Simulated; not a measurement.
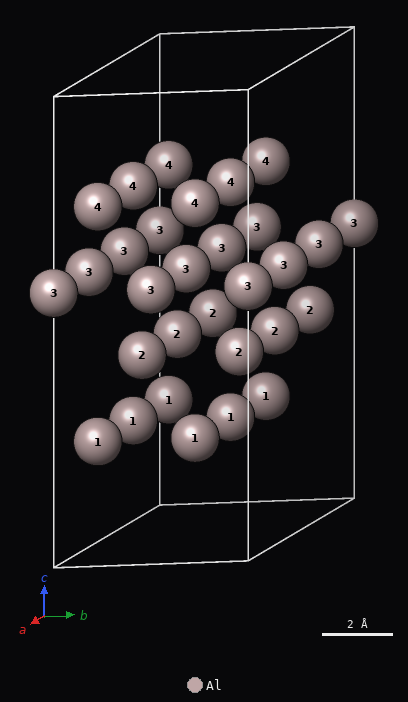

Fig. 1: The starting structure (spheres-only view of the 3 × 2 repeat of the cell, with the vacuum cut short, seen slightly off an axis; atoms are numbered from 1 in the order of the input). An atom can appear more than once, as a periodic image.

Geometry relaxation, with input and output: Al (part 1 of 2)

Al (slab, 4 atoms in the cell), computed with DFT PBEsol, scalar-relativistic, plane waves, PAW, no spin polarisation.

The structure derives from an entry of the Crystallography Open Database. The input holds or restrains some coordinates. It belongs to a series of runs on one base structure; here: clean slab, lower half held. Figures and captions count atoms from 1; the log counts them from 0 in places.

**The input**
```yaml
crystal:
  lattice:
    - [2.839427007, 0.0, 0.0]
    - [-1.4197135035, 2.4590159203, 0.0]
    - [0.0, 0.0, 23.955147329]
  atoms:
    - { symbol: Al, position: [0.6666666667, 0.3333333333, 0.3548297943] }
    - { symbol: Al, position: [0.3333333333, 0.6666666667, 0.4516099314] }
    - { symbol: Al, position: [0.0, 0.0, 0.5483900686] }
    - { symbol: Al, position: [0.6666666667, 0.3333333333, 0.6451702057] }
basis:
  ecutwfc: 420
kpoints:
  mp_grid: { grid: [12, 12, 1] }
hamiltonian:
  xc: pbesol
scf:
  occupations: { method: gaussian, width: 0.1 }
output:
  forces: true
  eigenvalues: true
  write_density: true
  write_potential: true
  elf: true
  volumetric_format: npy
relax:
  adjacent_minimum: "off"
  f_tol: 0.03
  max_steps: 70
  constraints: [{ sites: [0, 1] }]
efield:
  axis: 3
  dipole_correction: true
  ramp_width: 0.04
```

Launched with:
```bash
dft run input.yaml --threads 1 --pin off --max-ram 2560MiB --backend cpu --events-out ev --progress --plain --runs-dir out
```

**What the program printed**
```
Engine: dft, aarch64-unknown-linux-gnu
Pseudopotentials: kind: paw
Pseudopotential: Al, paw, valence charge 3, recommended cutoff 420 eV (normal), Al.paw
Functional definition: PBEsol
  exchange = pbesol_x
  correlation = pbesol_c
Crystal: 4 atoms, lattice volume = 167.260 Å³
Basis set: ecut = 420 eV, 3297 PW (Γ), exchange–correlation on 40×40×324 points (8 copies of the dense FFT grid, shifted against one another)
Bands: 10, of which v1, the nominal top of the filled ones, is band 6 counted from 1 (5 counted from 0)
Symmetry: 6 space group operations
k-points: 19 of 144 (time reversal used)
Non-local potential: Al, projectors of the file, l = 0: 2, l = 1: 2, l = 2: 1
PAW form: soft (Blöchl's): semilocal exchange-correlation on the pseudo side does not see the compensation charge
PAW frozen core: Al, regenerated for the run's functional, and the local potential with it (the file was generated under x = pbe(κ = 0.804, μ = 0.2195149727645171), c = pbe(β = 0.06672455060314922))
PAW one-centre angular grid: Al, 110 points (default); XC on 64 Gauss nodes
Initial density: superposition of atomic densities (neutral atoms: chi_scale 0, normalization atom), corrected by the library's trained network
Initial wavefunctions: pseudopotential atomic-orbital guess
Functional: x = pbesol(κ = 0.804, μ = 0.12345679012345678), c = pbesol(β = 0.046)
SCF iter   1: F=—  HF=-2097.329333 eV  |F-HF|=—  |Δ(HF+E_count)|=         —  Δρ=1.59e-3  dr2=5.67e-2  ethr=1.77e-3  p=0.000 e·Å  D=4.21e-14 V/Å  ΔV_dip=-0.00 eV  dr2_dipole=1.95e-7  V_vac-E_F(+/−)=4.04/4.04 eV  ⟨swp⟩=8.4  Hψ=1729  notcnv=0
efield: sawtooth ramp at fractional position 0.9800 (placed from the atoms, in the widest stretch of the axis that holds none; the zero of the levels goes with the place), width 0.0400; the density the first Hamiltonian is built on has a dipole p = 0.000 e·Å; the dipole correction subtracts the counter field D = 4.21e-14 V/Å, which shifts the + side's vacuum level by -0.00 eV against the − side's; the planar-averaged density in the ramp window peaks in size at 9.5e-6 e/Å³
preconditioner: auto → LDOS  [metal: Δε(μ)=0.107 eV  Ē_g=6.570 eV  σ=0.100 eV  W_gap=0.46  n_scr=12 (ndim 8)  ℏωp=9.9 eV  f_vac=0.500  D(μ)=2.24/eV (n_scr^D=10)  β→1.0]
SCF iter   2: F=—  HF=-2097.326715 eV  |F-HF|=—  |Δ(HF+E_count)|=   2.62e-3  Δρ=5.31e-4  dr2=2.22e-3  ethr=4.73e-4  p=-0.000 e·Å  D=-4.44e-6 V/Å  ΔV_dip=0.00 eV  dr2_dipole=2.47e-8  V_vac-E_F(+/−)=4.12/4.12 eV  ⟨swp⟩=1.3  Hψ=362  notcnv=0  defer=2
SCF iter   3: F=—  HF=-2097.326714 eV  |F-HF|=—  |Δ(HF+E_count)|=   9.22e-7  Δρ=2.03e-4  dr2=4.01e-4  ethr=1.85e-5  p=-0.000 e·Å  D=-1.44e-5 V/Å  ΔV_dip=0.00 eV  dr2_dipole=1.55e-8  V_vac-E_F(+/−)=4.12/4.12 eV  ⟨swp⟩=2.6  Hψ=306  notcnv=0  defer=2
iter 4 did not close the SCF: its close was put off for the readings that it lacked (scf_convergence_deferred on its scf_iter line)
SCF iter   4: F=-2097.326675 eV  HF=-2097.326690 eV  |F-HF|=1.50e-5  |Δ(HF+E_count)|=   2.36e-5  Δρ=4.73e-5  dr2=2.01e-5  ethr=3.34e-6  p=-0.000 e·Å  D=-6.02e-6 V/Å  ΔV_dip=0.00 eV  dr2_dipole=4.79e-9  V_vac-E_F(+/−)=4.12/4.12 eV  ⟨swp⟩=2.5  Hψ=299  notcnv=0  defer=2
iter 5 did not close the SCF: its close was put off for the readings that it lacked (scf_convergence_deferred on its scf_iter line)
SCF iter   5: F=-2097.326688 eV  HF=-2097.326687 eV  |F-HF|=1.69e-7  |Δ(HF+E_count)|=   2.86e-6  Δρ=1.29e-5  dr2=6.99e-7  ethr=1.68e-7  p=-0.000 e·Å  D=-4.56e-6 V/Å  ΔV_dip=0.00 eV  dr2_dipole=4.95e-12  V_vac-E_F(+/−)=4.11/4.11 eV  ⟨swp⟩=2.2  Hψ=290  notcnv=0  defer=2
SCF iter   6: F=-2097.326688 eV  HF=-2097.326688 eV  |F-HF|=6.49e-9  |Δ(HF+E_count)|=   4.91e-7  Δρ=3.10e-6  dr2=7.62e-8  ethr=5.82e-9  p=-0.000 e·Å  D=-1.76e-6 V/Å  ΔV_dip=0.00 eV  dr2_dipole=3.59e-10  V_vac-E_F(+/−)=4.11/4.11 eV  ⟨swp⟩=12.4  Hψ=1823  notcnv=0
SCF 1 converged in 6 iterations: F = -2097.326688 eV  dr2 = 7.62e-8
  greatest PAW one-centre occupation: 0.464 electrons in one spin orbital (limit 2), on the Al atom at site 0 (counted from 0), in its partial waves of l = 0
relax step   1: F+E_penalty+E_count = -2097.32668798 eV  Δ(F+E_penalty+E_count) = +0.000e0 eV  max|allowed force component| = 1.092e-1 eV/Å  Δτ_max = 0.0000 Å  (6 SCF iters, dr2 threshold 2.25e-5 eV, accepted)
Initial density: handed on by an earlier stage of this run
Initial wavefunctions: those handed on with the density
iter 1 solved again at ethr=8.92e-5 eV; its pass at ethr=3.10e-3 eV (dr2=1.07e-2 eV) is discarded
SCF iter   1: F=—  HF=-2097.328636 eV  |F-HF|=—  |Δ(HF+E_count)|=         —  Δρ=7.22e-4  dr2=1.07e-2  ethr=8.92e-5  p=-0.000 e·Å  D=-1.76e-6 V/Å  ΔV_dip=0.00 eV  dr2_dipole=1.66e-3  V_vac-E_F(+/−)=4.11/4.11 eV  ⟨swp⟩=1.3  Hψ=942  notcnv=0  defer=4
efield: sawtooth ramp at fractional position 0.9800 (handed on by an earlier solve), width 0.0400; the density the first Hamiltonian is built on has a dipole p = -0.000 e·Å; the dipole correction subtracts the counter field D = -1.76e-6 V/Å, which shifts the + side's vacuum level by +0.00 eV against the − side's; the planar-averaged density in the ramp window peaks in size at 1.8e-7 e/Å³
preconditioner: auto → LDOS  [metal: Δε(μ)=0.099 eV  Ē_g=6.566 eV  σ=0.100 eV  W_gap=0.45  n_scr=12 (ndim 8)  ℏωp=9.9 eV  f_vac=0.500  D(μ)=2.25/eV (n_scr^D=10)  β→1.0]
SCF iter   2: F=—  HF=-2097.327786 eV  |F-HF|=—  |Δ(HF+E_count)|=   8.51e-4  Δρ=3.16e-4  dr2=7.00e-4  ethr=8.88e-5  p=-0.000 e·Å  D=-1.98e-4 V/Å  ΔV_dip=0.00 eV  dr2_dipole=1.13e-4  V_vac-E_F(+/−)=4.11/4.10 eV  ⟨swp⟩=2.1  Hψ=257  notcnv=0  defer=4
SCF iter   3: F=—  HF=-2097.327721 eV  |F-HF|=—  |Δ(HF+E_count)|=   6.46e-5  Δρ=1.54e-4  dr2=3.17e-4  ethr=5.83e-6  p=-0.000 e·Å  D=-2.82e-5 V/Å  ΔV_dip=0.00 eV  dr2_dipole=5.43e-5  V_vac-E_F(+/−)=4.10/4.09 eV  ⟨swp⟩=2.2  Hψ=299  notcnv=0  defer=4
SCF iter   4: F=—  HF=-2097.327697 eV  |F-HF|=—  |Δ(HF+E_count)|=   2.35e-5  Δρ=1.85e-5  dr2=5.63e-6  ethr=2.64e-6  p=0.000 e·Å  D=7.94e-7 V/Å  ΔV_dip=-0.00 eV  dr2_dipole=3.04e-6  V_vac-E_F(+/−)=4.09/4.09 eV  ⟨swp⟩=2.1  Hψ=259  notcnv=0  defer=4
SCF iter   5: F=—  HF=-2097.327723 eV  |F-HF|=—  |Δ(HF+E_count)|=   2.52e-5  Δρ=5.99e-6  dr2=2.51e-7  ethr=4.69e-8  p=0.000 e·Å  D=6.46e-5 V/Å  ΔV_dip=-0.00 eV  dr2_dipole=1.53e-8  V_vac-E_F(+/−)=4.09/4.09 eV  ⟨swp⟩=2.2  Hψ=276  notcnv=0  defer=4
iter 6 did not close the SCF: its close was put off until two iterations running show no level that it waits for move by more than its bar (scf_convergence_deferred on its scf_iter line)
SCF iter   6: F=-2097.327723 eV  HF=-2097.327723 eV  |F-HF|=7.28e-8  |Δ(HF+E_count)|=   7.04e-8  Δρ=1.91e-6  dr2=6.79e-8  ethr=8.33e-10  p=0.000 e·Å  D=9.49e-5 V/Å  ΔV_dip=-0.00 eV  dr2_dipole=3.64e-8  V_vac-E_F(+/−)=4.09/4.09 eV  ⟨swp⟩=14.1  Hψ=1817  notcnv=0
iter 7 did not close the SCF: its close was put off until two iterations running show no level that it waits for move by more than its bar (scf_convergence_deferred on its scf_iter line)
SCF iter   7: F=-2097.327723 eV  HF=-2097.327723 eV  |F-HF|=3.60e-9  |Δ(HF+E_count)|=   8.56e-9  Δρ=6.83e-7  dr2=4.31e-9  ethr=5.65e-10  p=0.000 e·Å  D=1.13e-4 V/Å  ΔV_dip=-0.00 eV  dr2_dipole=1.91e-11  V_vac-E_F(+/−)=4.09/4.09 eV  ⟨swp⟩=8.6  Hψ=1324  notcnv=0
SCF iter   8: F=-2097.327723 eV  HF=-2097.327723 eV  |F-HF|=4.85e-10  |Δ(HF+E_count)|=   5.84e-9  Δρ=1.83e-7  dr2=1.92e-10  ethr=3.59e-11  p=0.000 e·Å  D=1.18e-4 V/Å  ΔV_dip=-0.00 eV  dr2_dipole=8.24e-15  V_vac-E_F(+/−)=4.09/4.09 eV  ⟨swp⟩=7.4  Hψ=1228  notcnv=0
SCF 2 converged in 8 iterations: F = -2097.327723 eV  dr2 = 1.92e-10
relax step   2: F+E_penalty+E_count = -2097.32772273 eV  Δ(F+E_penalty+E_count) = -1.035e-3 eV  max|allowed force component| = 4.689e-2 eV/Å  Δτ_max = 0.0349 Å  (8 SCF iters, accepted)
SCF iter   1: F=—  HF=-2097.327923 eV  |F-HF|=—  |Δ(HF+E_count)|=         —  Δρ=1.54e-4  dr2=4.70e-4  ethr=2.88e-5  p=0.000 e·Å  D=1.18e-4 V/Å  ΔV_dip=-0.00 eV  dr2_dipole=7.73e-5  V_vac-E_F(+/−)=4.09/4.09 eV  ⟨swp⟩=2.3  Hψ=644  notcnv=0  defer=4
efield: sawtooth ramp at fractional position 0.9800 (handed on by an earlier solve), width 0.0400; the density the first Hamiltonian is built on has a dipole p = 0.000 e·Å; the dipole correction subtracts the counter field D = 1.18e-4 V/Å, which shifts the + side's vacuum level by -0.00 eV against the − side's; the planar-averaged density in the ramp window peaks in size at 1.0e-7 e/Å³
preconditioner: auto → LDOS  [insulator: Δε(μ)=0.123 eV  Ē_g=6.561 eV  σ=0.100 eV  W_gap=0.51  n_scr=12 (ndim 8)  ℏωp=9.9 eV  f_vac=0.500  D(μ)=2.10/eV (n_scr^D=10)  ε∞_Penn≈3.3  β→1.0]
SCF iter   2: F=—  HF=-2097.327879 eV  |F-HF|=—  |Δ(HF+E_count)|=   4.46e-5  Δρ=9.25e-5  dr2=4.20e-5  ethr=3.92e-6  p=0.000 e·Å  D=1.60e-4 V/Å  ΔV_dip=-0.00 eV  dr2_dipole=8.02e-7  V_vac-E_F(+/−)=4.09/4.09 eV  ⟨swp⟩=1.6  Hψ=379  notcnv=0  defer=4
SCF iter   3: F=—  HF=-2097.327896 eV  |F-HF|=—  |Δ(HF+E_count)|=   1.73e-5  Δρ=2.08e-5  dr2=1.26e-5  ethr=3.50e-7  p=0.000 e·Å  D=1.09e-4 V/Å  ΔV_dip=-0.00 eV  dr2_dipole=3.58e-6  V_vac-E_F(+/−)=4.09/4.09 eV  ⟨swp⟩=2.4  Hψ=321  notcnv=0  defer=4
SCF iter   4: F=—  HF=-2097.327895 eV  |F-HF|=—  |Δ(HF+E_count)|=   4.94e-7  Δρ=7.76e-6  dr2=1.89e-6  ethr=1.05e-7  p=0.000 e·Å  D=8.98e-5 V/Å  ΔV_dip=-0.00 eV  dr2_dipole=5.56e-7  V_vac-E_F(+/−)=4.09/4.09 eV  ⟨swp⟩=1.3  Hψ=205  notcnv=0  defer=4
SCF iter   5: F=-2097.327895 eV  HF=-2097.327895 eV  |F-HF|=3.42e-8  |Δ(HF+E_count)|=   3.44e-8  Δρ=1.25e-6  dr2=3.69e-8  ethr=8.33e-10  p=0.000 e·Å  D=7.83e-5 V/Å  ΔV_dip=-0.00 eV  dr2_dipole=2.14e-8  V_vac-E_F(+/−)=4.09/4.09 eV  ⟨swp⟩=11.4  Hψ=1666  notcnv=0
SCF 3 converged in 5 iterations: F = -2097.327895 eV  dr2 = 3.69e-8
relax step   3: F+E_penalty+E_count = -2097.32789531 eV  Δ(F+E_penalty+E_count) = -1.726e-4 eV  max|allowed force component| = 1.057e-3 eV/Å  Δτ_max = 0.0072 Å  (5 SCF iters, accepted)
```

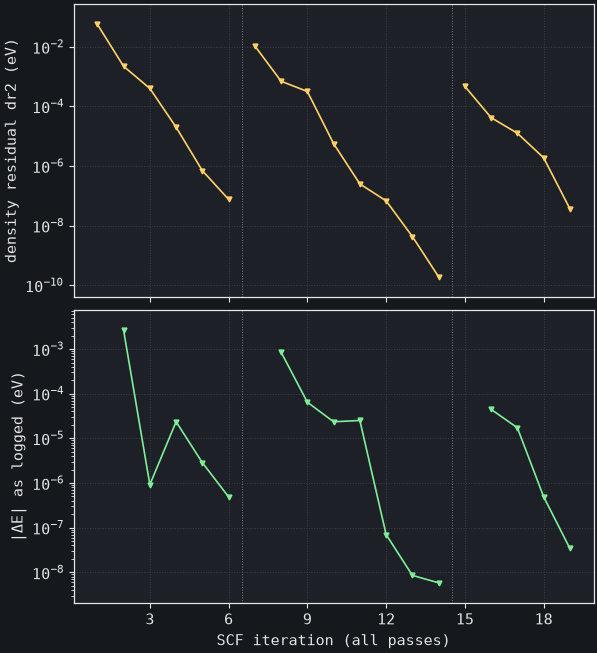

Fig. 2: Convergence of the self-consistent field: density residual dr2 and size of the energy change against the SCF iteration. The dotted lines part the SCF passes of the relaxation: geometry steps, rejected trials and re-solves on a re-selected basis. The passes take 6, 8 and 5 iterations.

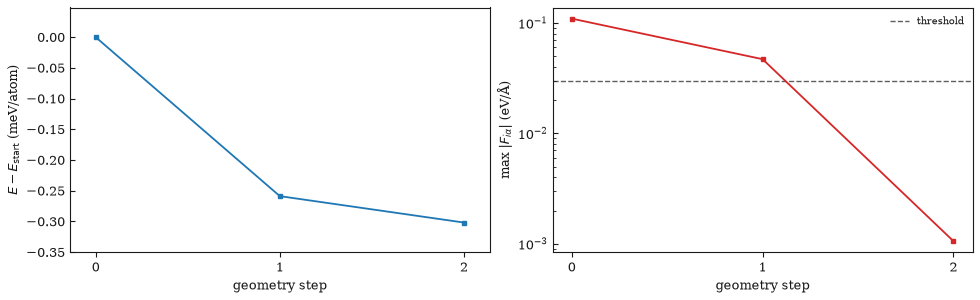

Fig. 3: Progress of the restrained relaxation, step by step (the first geometry is step 0 here and step 1 in the log).

Cost: a run of the PBEsol relaxation behind this (4 atoms in its input) took 17 s of wall time on one thread of Arm Neoverse V1, with a peak memory of 0.3 GiB. The host was shared, and the program was a development build.
